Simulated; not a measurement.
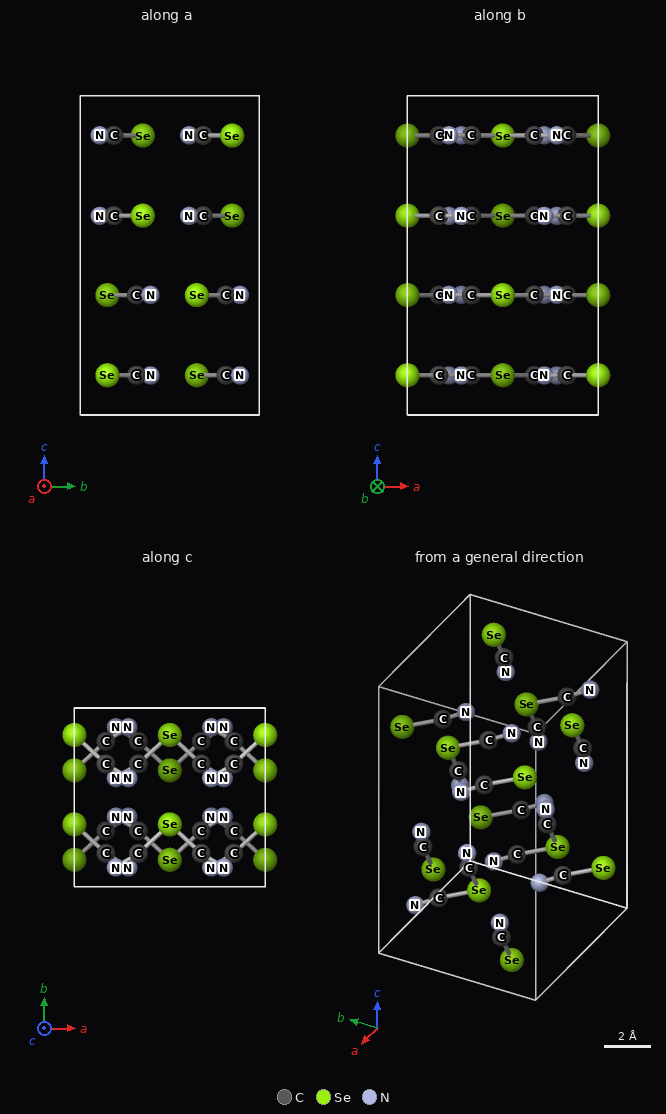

This ball-and-stick model is shown along the a axis, along the b axis, along the c axis and from a general direction. The lines enclose the conventional unit cell; boundary atoms appear with their images.

Cell: a = 8.39 Å, b = 7.87 Å, c = 14.04 Å, α = 90.00°, β = 90.00°, γ = 90.00°.

The composition is C$_{2}$SeN$_{2}$.

**State the lattice type.**

Base-centred orthorhombic.

**What lies around Se?**

Each Se has two C in a bent arrangement at about 1.9 Å.

**To which atoms is each N bonded?**

One C at about 1.2 Å.

**In how many dimensions do the bonds extend?**

The bonds build separate C2SeN2 groups.

Starting structure: a structure listed in the Materials Project. Earlier steps of the study may have refined or changed the cell and positions. A calculation with the program used it as input.

Time and hardware: the PBE+D3(BJ) single point behind this (20 atoms in its input) needed 7.2 s of wall time on 4 threads of Arm Neoverse V1, with a peak memory of 1.4 GiB. The host was shared, so the time is rough. The program was a development build.
